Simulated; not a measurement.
# BaTiO3: single-point calculation

BaTiO3 (Cm, 10 atoms in the cell), computed with DFT, PBE, plane waves, PAW, Ueff = 4 eV on Ti d, no spin polarisation.

The structure derives from an entry of the Crystallography Open Database. Some settings of this run were made unusual or wrong on purpose. Figures and captions count atoms from 1; the log counts them from 0 in places.

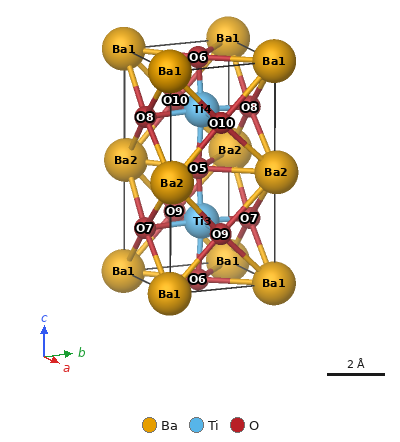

**Figure 1.** The structure (ball-and-stick view of the cell of the calculation, seen slightly off an axis; atoms are numbered from 1 in the order of the input). An atom can appear more than once, as a periodic image.

Input file:
```yaml
crystal:
  lattice:
    - [2.8603720851, 1.6514365933, 2.3460535783]
    - [-2.8603720851, 1.6514365933, 2.3460535783]
    - [0.0, -6.6057463733, 4.6921071566]
  atoms:
    - { symbol: Ba, position: [-0.0051490731, -0.0051490731, 0.001038966] }
    - { symbol: Ba, position: [0.0105091093, 0.0105091093, 0.501641052] }
    - { symbol: Ti, position: [0.5132271399, 0.5132271399, 0.2563720956] }
    - { symbol: Ti, position: [0.5123713619, 0.5123713619, 0.7564271554] }
    - { symbol: O, position: [0.4907864045, 0.4907864045, 0.4913838556] }
    - { symbol: O, position: [0.4898590053, 0.4898590053, 0.9911914656] }
    - { symbol: O, position: [0.4894678053, 0.9820403835, 0.2449298785] }
    - { symbol: O, position: [0.4911776045, 0.9831102589, 0.7453928265] }
    - { symbol: O, position: [0.9820403835, 0.4894678053, 0.2449298785] }
    - { symbol: O, position: [0.9831102589, 0.4911776045, 0.7453928265] }
basis:
  ecutwfc: 420
kpoints:
  mp_grid: { grid: [6, 5, 5] }
hamiltonian:
  xc: pbe
  hubbard: { sites: [{ species: Ti, l: d, u_eff: 4.0 }] }
scf:
  occupations: { method: gaussian, width: 0.05 }
  max_iter: 100
output:
  forces: true
  eigenvalues: true
  stress: true
```

Hardware: 2 threads of Arm Neoverse V1, 24 GiB of memory available, shared host.

Command:
```bash
dft run input.yaml --threads 2 --pin off --max-ram 5120MiB --backend cpu --events-out ev --progress --plain --runs-dir out
```

The program's output:
```
Warning: crystal.symmetry: narrowed to the stabiliser of the k-point mesh — unitary ops 2 → 1; excluded 1 operation that carries a point of the 6×5×5 mesh (shift [0, 0, 0]) off the mesh (the run samples exactly the mesh kpoints.mp_grid names, as under crystal.symmetry.detect: false, and its converged state has the mesh's symmetry, not the crystal's; ε∞, the Born charges and the force constants of a linear response (`dielectric:` by the response, `phonons.method: dfpt`) are averaged over those of the crystal's operations that the state keeps within a tolerance, where `mesh_tensors`, `unaveraged_element` or `gamma_mean_max_change_ev_ang2` stands beside them; a row that `dielectric.field_direction` solves alone is averaged likewise, with nothing beside; a Γ-centred mesh of equal divisions is mapped onto itself by every operation and keeps the whole group, as does a half-shifted one under kpoints.further_shifts: images)
Ba: projections on atomic orbitals take those of the free atom [Kr 4d10] 5s2 5p6 6s2, of charge +0.00 (hamiltonian.pseudopotentials.projection_atoms); the dataset's partial waves leave at most 9.7e-6 of an orbital's norm unspanned inside its sphere
Ti: projections on atomic orbitals take those of the free atom [Ne] 3s2 3p6 3d2 4s2, of charge +0.00 (hamiltonian.pseudopotentials.projection_atoms); the dataset's partial waves leave at most 4.1e-7 of an orbital's norm unspanned inside its sphere
O: projections on atomic orbitals take those of the free atom [He] 2s2 2p4, of charge +0.00 (hamiltonian.pseudopotentials.projection_atoms); the dataset's partial waves leave at most 1.9e-8 of an orbital's norm unspanned inside its sphere
Engine: dft, aarch64-unknown-linux-gnu
Pseudopotentials: kind: paw
Pseudopotential: Ba, paw, valence charge 10, recommended cutoff 420 eV (normal), Ba.paw
Pseudopotential: Ti, paw, valence charge 12, recommended cutoff 420 eV (normal), Ti.paw
Pseudopotential: O, paw, valence charge 6, recommended cutoff 420 eV (normal), O.paw
Functional definition: PBE
  parameter kappa = 0.804
  parameter beta = 0.06672455060314922
  exchange = pbe_x(kappa = kappa, mu = beta*pi^2/3)
  correlation = pbe_c(beta = beta)
Crystal: 10 atoms, lattice volume = 132.985 Å³
Basis set: ecut = 420 eV, 2587 PW (Γ), exchange–correlation on 60×60×120 points (8 copies of the dense FFT grid, shifted against one another)
Bands: 50, of which v1, the nominal top of the filled ones, is band 40 counted from 1 (39 counted from 0)
Symmetry: 1 space group operations
k-points: 76 of 150 (time reversal used)
Non-local potential: Ba, projectors of the file, l = 0: 3, l = 1: 2, l = 2: 2, l = 3: 2
Non-local potential: Ti, projectors of the file, l = 0: 3, l = 1: 2, l = 2: 3, l = 3: 1
Non-local potential: O, projectors of the file, l = 0: 2, l = 1: 2, l = 2: 1
PAW form: soft (Blöchl's): semilocal exchange-correlation on the pseudo side does not see the compensation charge
PAW one-centre angular grid: Ba, 194 points (default); XC on 64 Gauss nodes
PAW one-centre angular grid: Ti, 590 points (default); XC on 64 Gauss nodes
PAW one-centre angular grid: O, 110 points (default); XC on 64 Gauss nodes
Initial density: superposition of atomic densities (chi_scale 0.1, normalization cell, long waves of neutral atoms under a Hubbard term (reshape's long-wave potential 0.00 eV rms, cloud 2.81 Å wide))
Initial wavefunctions: pseudopotential atomic-orbital guess
Functional: x = pbe(κ = 0.804, μ = 0.2195149727645171), c = pbe(β = 0.06672455060314922)
SCF iter   1: F=—  HF=-20313.651194 eV  |F-HF|=—  |Δ(HF+E_count)|=         —  Δρ=5.88e-2  dr2=6.62e0  ethr=3.10e-3  ⟨swp⟩=8.8  Hψ=17916  notcnv=0
preconditioner: auto → Resta (q_TF=auto, 2.507 Å⁻¹)  ε∞=5.3  [insulator: Δε(μ)=3.679 eV  Ē_g=12.036 eV  σ=0.050 eV  W_gap=1.00  n_scr=38 (ndim 8)  ℏωp=24.9 eV  f_vac=0.000  D(μ)=0.00/eV (n_scr^D=0)  ε∞_Penn≈5.3]
SCF iter   2: F=—  HF=-20312.415817 eV  |F-HF|=—  |Δ(HF+E_count)|=    1.24e0  Δρ=3.16e-2  dr2=1.25e0  ethr=3.10e-3  ⟨swp⟩=3.3  Hψ=8801  notcnv=0  defer=273
SCF iter   3: F=—  HF=-20312.279643 eV  |F-HF|=—  |Δ(HF+E_count)|=   1.36e-1  Δρ=1.51e-2  dr2=3.92e-1  ethr=1.57e-3  ⟨swp⟩=2.3  Hψ=5553  notcnv=0  defer=273
SCF iter   4: F=—  HF=-20312.250680 eV  |F-HF|=—  |Δ(HF+E_count)|=   2.90e-2  Δρ=7.12e-3  dr2=6.26e-2  ethr=4.90e-4  ⟨swp⟩=3.0  Hψ=6523  notcnv=0  defer=273
SCF iter   5: F=—  HF=-20312.251251 eV  |F-HF|=—  |Δ(HF+E_count)|=   5.71e-4  Δρ=1.65e-3  dr2=3.43e-3  ethr=7.82e-5  ⟨swp⟩=3.5  Hψ=6796  notcnv=0  defer=182
SCF iter   6: F=—  HF=-20312.252681 eV  |F-HF|=—  |Δ(HF+E_count)|=   1.43e-3  Δρ=4.15e-4  dr2=1.91e-4  ethr=4.28e-6  ⟨swp⟩=2.0  Hψ=6392  notcnv=0  defer=182
SCF iter   7: F=—  HF=-20312.252824 eV  |F-HF|=—  |Δ(HF+E_count)|=   1.44e-4  Δρ=3.02e-4  dr2=1.14e-4  ethr=2.39e-7  ⟨swp⟩=2.0  Hψ=5995  notcnv=0  defer=182
SCF iter   8: F=—  HF=-20312.252808 eV  |F-HF|=—  |Δ(HF+E_count)|=   1.60e-5  Δρ=4.72e-5  dr2=2.33e-6  ethr=1.43e-7  ⟨swp⟩=2.0  Hψ=5095  notcnv=0  defer=182
SCF iter   9: F=—  HF=-20312.252811 eV  |F-HF|=—  |Δ(HF+E_count)|=   2.96e-6  Δρ=3.43e-5  dr2=1.62e-6  ethr=2.92e-9  ⟨swp⟩=2.0  Hψ=6625  notcnv=0  defer=182
SCF iter  10: F=-20312.252811 eV  HF=-20312.252811 eV  |F-HF|=1.95e-8  |Δ(HF+E_count)|=   1.41e-7  Δρ=8.10e-6  dr2=9.29e-8  ethr=1.25e-10  ⟨swp⟩=13.9  Hψ=21078  notcnv=0
SCF 1 converged in 10 iterations: F = -20312.252811 eV  dr2 = 9.29e-8
  greatest PAW one-centre occupation: 0.999 electrons in one spin orbital (limit 2), on the Ti atom at site 3 (counted from 0), in its partial waves of l = 0
```

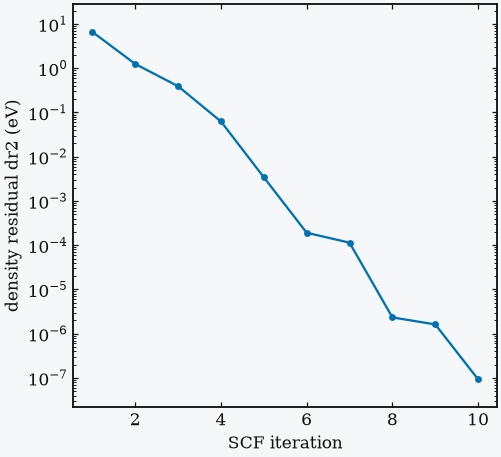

**Figure 2.** Convergence of the self-consistent field: density residual dr2 against the SCF iteration. The residual falls at every step.

```
SCF converged after 10 iterations
Free energy (F): -20312.252811 eV
Harris-Foulkes:  -20312.252811 eV  (|F-HF|=1.95e-8)
Internal energy: -20312.252811 eV  (E = F + TS)
E sigma→0 (E₀):  -20312.252811 eV
Fermi energy:    11.245969 eV
--- Per-component energies (eV) ---
  E_band       = -324.953019
  E_kinetic    = 1935.503260
  E_local      = -4303.053439  (includes V_loc(G=0)·N_el)
  E_nonlocal   = 404.306141
  E_hartree    = 1670.028045
  E_xc         = -982.211482
  E_vxc        = -1091.169454  (∫ρ·V_xc dr)
  E_hubbard    = 6.749910  (on-site DFT+U / exact-exchange correction)
  E_vhub       = 4.709236  (the Hubbard potential's part of the band-sum identity)
  E_paw        = -13487.361189  (= ΣΔE_a)
  E_vpaw       = -615.315809  (= ΣTr[D̂ρ^β])
  E_aug_tail   = 0.014839  (compensation charges beyond the density's cutoff)
  E_ewald      = -5556.228895
  E_smearing   = -0.000000  (= −TS)
  E_closure    = -0.000000  (closes the sum)
  Σ components = -20312.252811   (vs F -20312.252811, Δ=0.00e0)
--- Forces (eV/Å), atoms counted from 1 ---
  atom   1  Ba     0.00010397     0.11668873     0.18691978
  atom   2  Ba     0.00009979    -0.11897197    -0.18979369
  atom   3  Ti     0.00202627    -0.00514850    -0.00179936
  atom   4  Ti     0.00203260     0.00013726     0.00470282
  atom   5  O     -0.00003834     0.00260292     0.00137935
  atom   6  O     -0.00003388     0.00303620     0.00360457
  atom   7  O     -0.00086261     0.00135061     0.00015278
  atom   8  O     -0.00206228     0.00063463    -0.00496633
  atom   9  O     -0.00121217     0.00025464     0.00235893
  atom  10  O     -0.00005335    -0.00059050    -0.00262899
  max |Σ_I F_I| component: 7.01e-5 eV/Å
--- Stress (GPa, compression-positive) ---
        0.005669      -0.000553      -0.000016
       -0.000553       0.069700       0.018986
       -0.000016       0.018986       0.088548
  P = ⅓ Tr σ = 0.0546 GPa (0.546 kbar)
--- Band table (eV; the first three rows and the last of 76) ---
  k-point 0: bands = ["-47.6116", "-47.5957", "-23.8287", "-23.7987", "-23.7911", "-23.7867", "-23.7841", "-23.7770", "-14.8452", "-14.7458", "-6.9828", "-6.8472", "-6.0726", "-6.0713", "-6.0447", "-5.9442", "-0.0314", "-0.0292", "-0.0287", "0.1327", "0.1365", "0.3228", "6.0661", "7.2282", "7.2414", "7.5806", "7.5885", "7.5904", "7.9407", "8.0518", "8.3400", "8.4142", "8.7027", "8.7047", "8.8814", "9.0228", "9.0807", "9.4879", "9.5412", "9.5416", "12.5742", "12.5750", "12.6527", "12.7270", "13.7508", "13.8087", "13.9012", "13.9191", "13.9391", "15.0438"]
  k-point 1: bands = ["-47.6117", "-47.5958", "-23.8257", "-23.7989", "-23.7911", "-23.7888", "-23.7847", "-23.7771", "-14.8359", "-14.7555", "-6.9602", "-6.8474", "-6.0758", "-6.0688", "-6.0472", "-5.9685", "-0.0148", "-0.0139", "0.0025", "0.1167", "0.1210", "0.2901", "6.1979", "7.2754", "7.2878", "7.4252", "7.5621", "7.5761", "8.0231", "8.0967", "8.3715", "8.4466", "8.6093", "8.6183", "8.8253", "9.0773", "9.1206", "9.2728", "9.4941", "9.5491", "12.5830", "12.6705", "12.7019", "12.7536", "13.6310", "13.6882", "13.9062", "13.9478", "14.1818", "15.2147"]
  k-point 2: bands = ["-47.6118", "-47.5959", "-23.8192", "-23.8000", "-23.7938", "-23.7911", "-23.7850", "-23.7771", "-14.8115", "-14.7806", "-6.9079", "-6.8627", "-6.0674", "-6.0622", "-6.0538", "-6.0221", "0.0239", "0.0252", "0.0663", "0.0755", "0.1044", "0.2041", "6.5546", "7.0214", "7.3870", "7.4024", "7.4993", "7.5131", "8.2130", "8.2164", "8.4158", "8.4281", "8.4776", "8.5976", "8.6723", "8.9161", "9.2231", "9.2309", "9.3748", "9.4090", "12.6100", "12.6683", "12.9690", "13.0193", "13.3250", "13.3927", "13.9098", "13.9531", "14.6980", "15.1589"]
  k-point 75: bands = ["-47.6105", "-47.5947", "-23.8350", "-23.8240", "-23.8194", "-23.8160", "-23.8097", "-23.7873", "-14.6673", "-14.6301", "-6.4622", "-6.1214", "-6.1091", "-6.0897", "-6.0214", "-5.9966", "-0.5613", "-0.5286", "-0.4422", "-0.1267", "-0.0993", "0.2055", "5.6108", "5.7946", "6.3760", "6.4053", "6.4672", "6.5190", "7.4430", "7.5111", "7.6172", "7.7117", "7.7330", "8.0482", "9.0540", "9.0911", "9.7048", "9.7718", "9.8161", "9.8631", "13.6857", "13.8269", "14.0215", "14.1041", "14.1927", "14.2086", "14.8320", "16.4255", "16.5553", "16.9689"]
Occupation matrices written to [file]
```

Outcome:

- outcome: converged
- space group (tolerance 0.01 Å): Cm (8)
- electrons treated: 80
- free energy: −20312.2528 eV
- Fermi energy: 11.246 eV
- gap on the k-point mesh: 2.66 eV
- pressure: 0.05 GPa
- largest force (length of the vector): 0.224 eV/Å
- wall time: 50 s (CPU time 99 s)
- peak memory: 0.87 GiB

A setting was made wrong on purpose: a mesh that breaks the symmetry (`kpoints.mp_grid.grid`). It hardly changed the energy here: the run converged to that of the sound run within 1 meV per atom. The program warns: the k-point mesh lowers the symmetry that the run can use.
